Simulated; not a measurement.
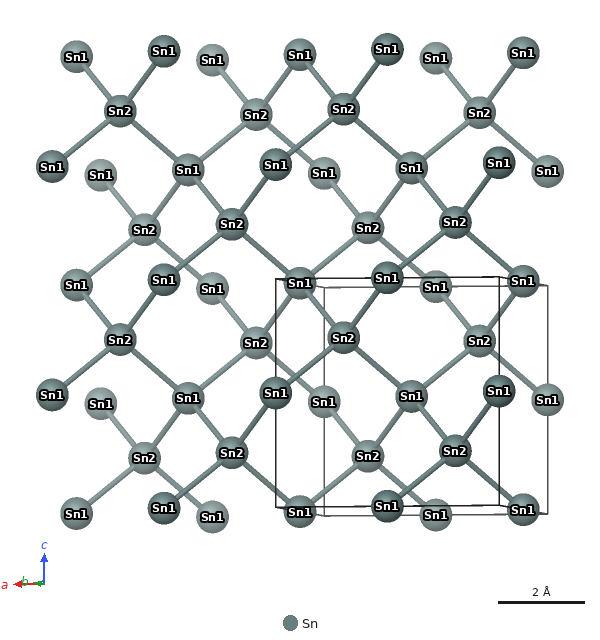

Reference structure: a symmetric starting cell of Sn (made from another compound by putting Sn in place of C). The picture is a ball-and-stick view of the conventional cell (4 times the calculation's cell), repeated 2 × 1 × 2 with one cell outlined, seen from a free direction. Lengths and directions refer to the drawn axes.

Theory: DFT PBE, scalar-relativistic, plane waves, PAW. Settings: plane-wave cutoff 420 eV; k-point mesh 14 × 14 × 14; occupations gaussian; smearing width 0.1 eV; no spin polarisation.

Now this is done to it. All lengths are scaled by −1.1 % (volume −3.2 %), the atoms keeping their fractional coordinates. No relaxation follows. The starting cell wasn't computed here and needn't be at equilibrium, so pressure and forces aren't due to the change alone.

Question: What does the calculation give for the changed structure?

Answer: The pressure is 128.1 GPa (not all of it need come from the change, since the unchanged cell can be under pressure at this level too). All forces vanish by symmetry. Some distances before and after: Sn–Sn 2.313 → 2.288 Å. The space group stays Fd-3m (No. 227).

Timing: the PBE single point behind this (2 atoms in its input) took 3.4 s on one thread (processor not recorded). The command was `dft run input.yaml --threads 1 --pin off --max-ram 1331MiB --backend cpu --events-out ev --progress --plain --runs-dir out`. The program was a development build.
